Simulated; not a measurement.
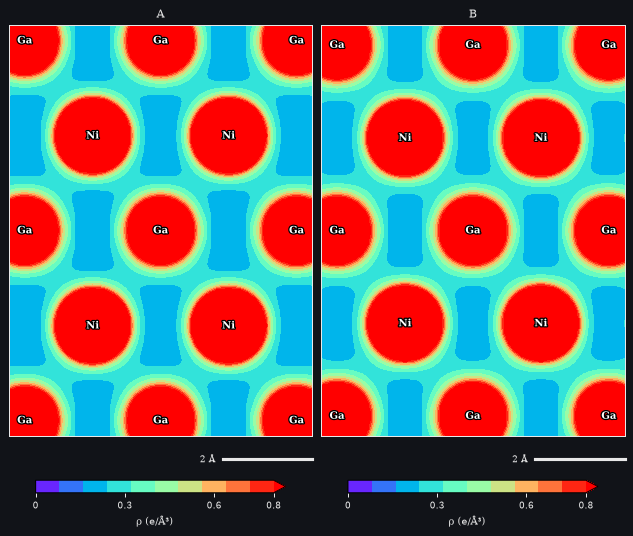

GaNi. The valence charge density (pseudo) of two cells that differ in size and shape, on the (101) plane of each (indices in the axes of the calculation cell), at one length scale and on one colour scale; one has 12.9 and the other 13.6 Å³ an atom.

Space group P4/mmm; computed without spin polarisation.

These are results of an electronic-structure code, DFT PBEsol, scalar-relativistic, plane waves, PAW, not measurements.

Which is the denser cell? Describe the effect of the change.

Answer. Panel B is the smaller cell, by 5 % in volume. From the larger cell to the smaller, Ga–Ni goes from 2.60 to 2.56 Å, and the density at its midpoint from 0.27 to 0.29 e/Å³; the pressure goes from −17 to −12 GPa.

Of two timed runs behind this (PBEsol single point; inputs of 2 atoms), the shorter took 17 s of wall time and the longer 18 s, on one thread of Arm Neoverse V1. The hosts were shared, and the program was a development build.
